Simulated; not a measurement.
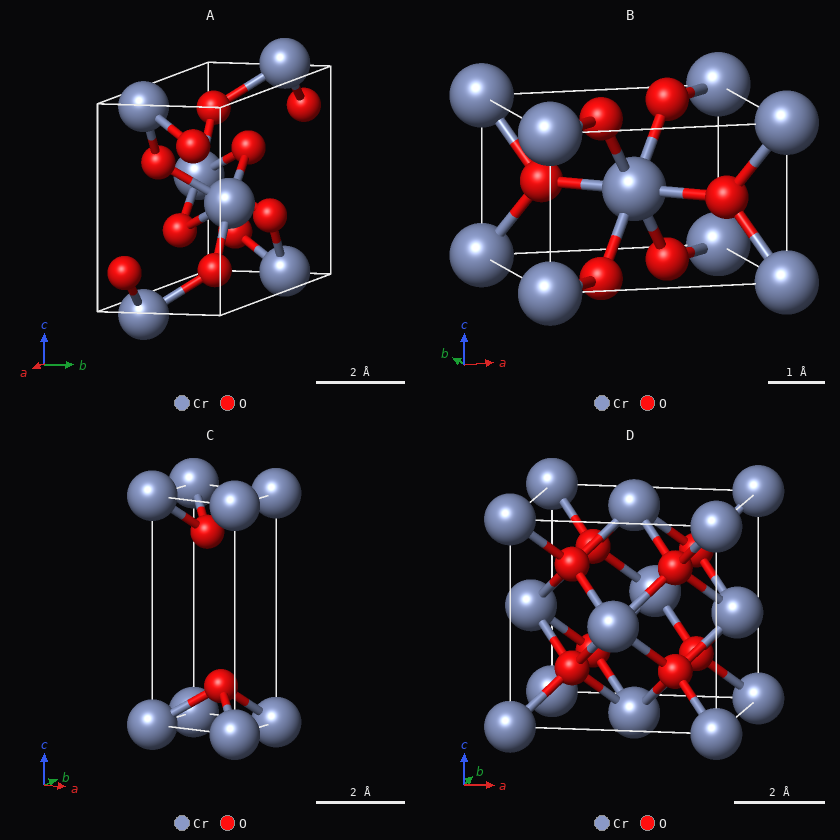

Four structures of CrO2, each relaxed to rest (conventional cells in solid outline, small ones repeated, each panel with its own scale). Method: DFT PBE, scalar-relativistic, plane waves, PAW, with collinear spins.

Give the type and space group of each panel.

A: 12 atoms a cell on a primitive orthorhombic lattice, Pnma; B: rutile, P4_2/mnm; C: cadmium iodide (CdI₂, 1T) type, P-3m1; D: fluorite (CaF₂ type), Fm-3m.

Rank them by energy, lowest first.

B, then A (+42 meV/atom), C (+158 meV/atom) and D (+282 meV/atom), energies at zero smearing.

Collect the results in a table.

| panel | structure | E − E(lowest) (meV/atom) | volume (Å³/atom) | gap (eV) |
| --- | --- | --- | --- | --- |
| B | P4_2/mnm | 0 | 9.6 | metal |
| A | Pnma | 42 | 10.6 | metal |
| C | P-3m1 | 158 | 12.8 | metal |
| D | Fm-3m | 282 | 8.7 | 0.55 |

Some of these may be structure types tried for this composition rather than known phases, and the most stable form need not be among them. Gaps are taken on the k-mesh, the band path or extra points of each run.

Time and hardware: 4 timed runs behind this (PBE cell relaxation; inputs of 3 to 12 atoms) needed 6.4 s to 16 min of wall time each, on one thread of various AMD EPYC, Arm Neoverse and Intel Xeon processors. The hosts were shared, so the times are rough. The program was a development build.
